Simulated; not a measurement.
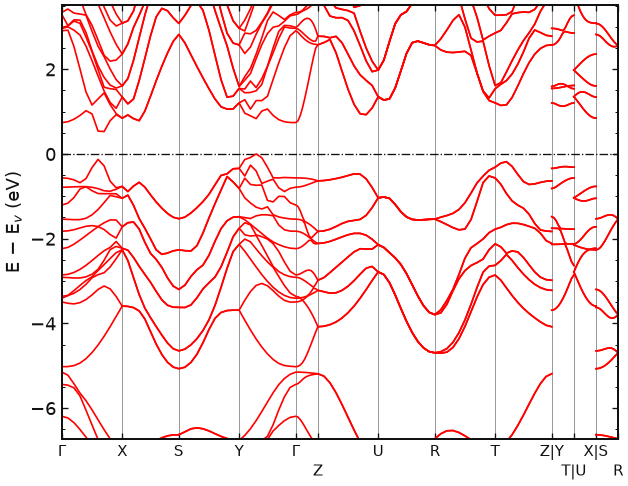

Band structure. Energies are counted from the top of the valence band.

**Which of these calculations gave it?**
A. SnSe, space group Pnma, 8 atoms in the cell (a = 11.42 Å, b = 4.19 Å, c = 4.46 Å, α = 90.00°, β = 90.00°, γ = 90.00°); PBEsol
B. fluorite-type IrSn2, space group Fm-3m (No. 225), 3 atoms in the primitive cell (cubic a = 6.338 Å); PBE
C. CdI2-type MnI2, space group P-3m1, 3 atoms in the cell (a = 4.160 Å, c = 6.820 Å (hexagonal axes)); r2SCAN
D. GeS, space group Cmcm, 4 atoms in the primitive cell (a = 5.86 Å, b = 5.86 Å, c = 3.86 Å, α = 90.00°, β = 90.00°, γ = 141.44°); PBEsol

A. A semiconductor. The gap along this path is 0.53 eV and indirect, from the valence-band top between Y and Γ to the conduction-band bottom between Γ and X; the smallest direct gap is 0.67 eV, between Γ and X. The top valence band spans 1.6 eV and the lowest conduction band 2.3 eV. The direct gaps are 3.21 eV at Z, 1.55 eV at Y and 4.35 eV at S. A primitive orthorhombic lattice: the path Γ–X–S–Y–Γ–Z–U–R–T–Z|Y–T|U–X|S–R runs through the special points of its Brillouin zone.

Computed with an electronic-structure code: PBEsol, built-in PAW, no spin polarisation, no spin-orbit coupling, 3×6×6 k mesh, 420 eV cutoff.

Spin-orbit coupling is left out, which matters for Sn and Se. The PAW data sets were made with another functional. LDA, GGA and most meta-GGA functionals understate gaps. In reduced coordinates of the cell that was run, X is (0, 0.5, 0), S is (0, 0.5, 0.5), Y is (0, 0, 0.5), Z is (0.5, 0, 0), U is (0.5, 0.5, 0), R is (0.5, 0.5, 0.5) and T is (0.5, 0, 0.5).

Wall-clock times: PBE band structure (3 atoms), 2.9 s on 2 threads; PBEsol band structure (2 runs, 4 to 8 atoms), 12 to 25 s each on 1 to 4 threads; r2SCAN band structure (3 atoms), 29 s on 4 threads. They ran on various Arm Neoverse and Intel Xeon processors. Launch command of the longest: `dft run input.yaml --threads 4 --pin off --max-ram 12288MiB --backend cpu --events-out ev --progress --plain --runs-dir out`. This isn't a like-for-like benchmark. The hosts were shared with other jobs. The program was a development build.
